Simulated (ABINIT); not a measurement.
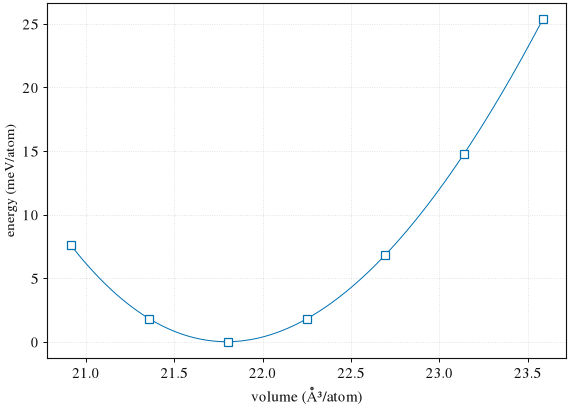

The plot gives the computed energy against volume for CaSi₂, space group P-3m1 (No. 164).

Structure:
```cif
data_structure
_symmetry_space_group_name_H-M 'P 1'
_symmetry_Int_Tables_number 1
_cell_length_a 3.8500
_cell_length_b 3.8500
_cell_length_c 5.2000
_cell_angle_alpha 90.000
_cell_angle_beta 90.000
_cell_angle_gamma 120.000
_cell_volume 66.75
loop_
_atom_site_label
_atom_site_type_symbol
_atom_site_fract_x
_atom_site_fract_y
_atom_site_fract_z
_atom_site_occupancy
Ca1 Ca 0.00000 0.00000 0.00000 1
Si1 Si 0.66667 0.33333 0.60000 1
Si2 Si 0.33333 0.66667 0.40000 1
```

Method: plane-wave DFT, no spin polarisation; energies at scaled volumes of the given cell, shape and fractions fixed, counted from the fit's minimum, third-order Birch-Murnaghan fit (ABINIT 10.8.3). Level: PBE.

```json
{"setting": "k mesh", "value": "8×8×5"}
{"setting": "occupations", "value": "Fermi–Dirac"}
{"setting": "smearing width", "value": "0.05 eV"}
{"setting": "potentials", "value": "JTH PAW PBE v2.0"}
{"setting": "wave cutoff", "value": "326.5 eV"}
{"setting": "program settings", "value": "ecut fine grid 653.073 eV"}
```

This calculation gives: equilibrium volume 21.80 Å³/atom and bulk modulus 63.5 GPa.

Now the level changes from PBE to RPBE. The second calculation uses wave cutoff 517.0163 eV. Predict the effect.

The equilibrium volume rises from 21.80 to 22.37 Å³/atom (+2.6 %) and the bulk modulus falls from 63.5 to 59.8 GPa (−5.8 %).

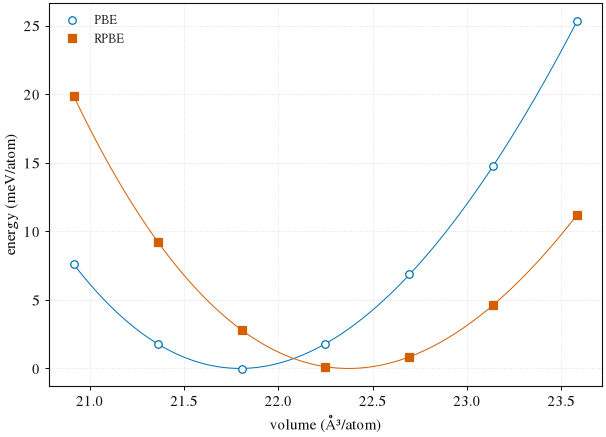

The two results together.

For PBE, limits of the calculation: pressures at fixed basis lie under the slope of the energies; the cutoff is too low for a sound stress, which is left out; the atomic fractions, and in a volume scan the shape, are frozen while scaling, which makes layered, chain and framework solids too stiff.

For RPBE, limits of the calculation: pressures at fixed basis lie under the slope of the energies; the atomic fractions, and in a volume scan the shape, are frozen while scaling, which makes layered, chain and framework solids too stiff.

V0 and the bulk modulus come from third-order Birch–Murnaghan fits.

Wall times with 3 atoms in the input: PBE equation of state, 76 s; RPBE equation of state, 2.7 min. They ran on one thread of Arm Neoverse V2. Launch command: `abinit run.abi > log 2>&1`. Each time covers all that its run computed. The hosts were shared with other jobs.
